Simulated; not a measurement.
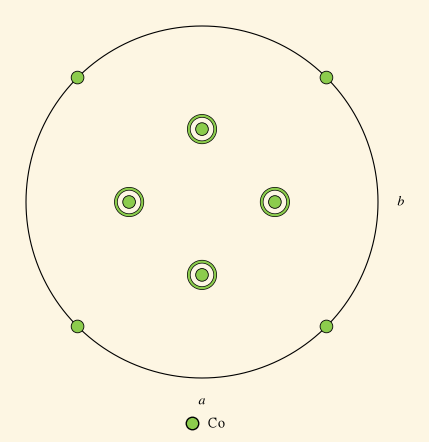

For Co, the input geometry of an electronic-structure calculation (not necessarily at equilibrium): directions from one cobalt atom at (0, 0, 0) to its bonded neighbours, in stereographic projection down c (filled: above the plane of the page or in it, open: below). Geometry calculated from the standardised cell; symmetry tolerance 0.002 Å.

Neighbours are counted up to 2.87 Å for Co.

```
Co
1.0
     3.62800    0.00000    0.00000
     0.00000    3.62800    0.00000
     0.00000    0.00000    3.62800
Co
4
Cartesian
  0.0000 0.0000 0.0000
  0.0000 1.8140 1.8140
  1.8140 0.0000 1.8140
  1.8140 1.8140 0.0000
```

How many neighbours are there, and at what angles?

Answer. 12: 12 Co at 2.57 Å. Angles between bonds: 60° (24×), 90° (12×), 120° (24×), 180° (6×).

What is the site's symmetry in the crystal?

Answer. Point group m-3m (Oh), order 48: three fourfold axes, four threefold axes, six twofold axes, nine mirror planes, an inversion centre. In Fm-3m (No. 225) this is Wyckoff position 4a.

The calculation behind this needed 0.8 s of wall time on 2 threads (processor not recorded). The program was a development build.
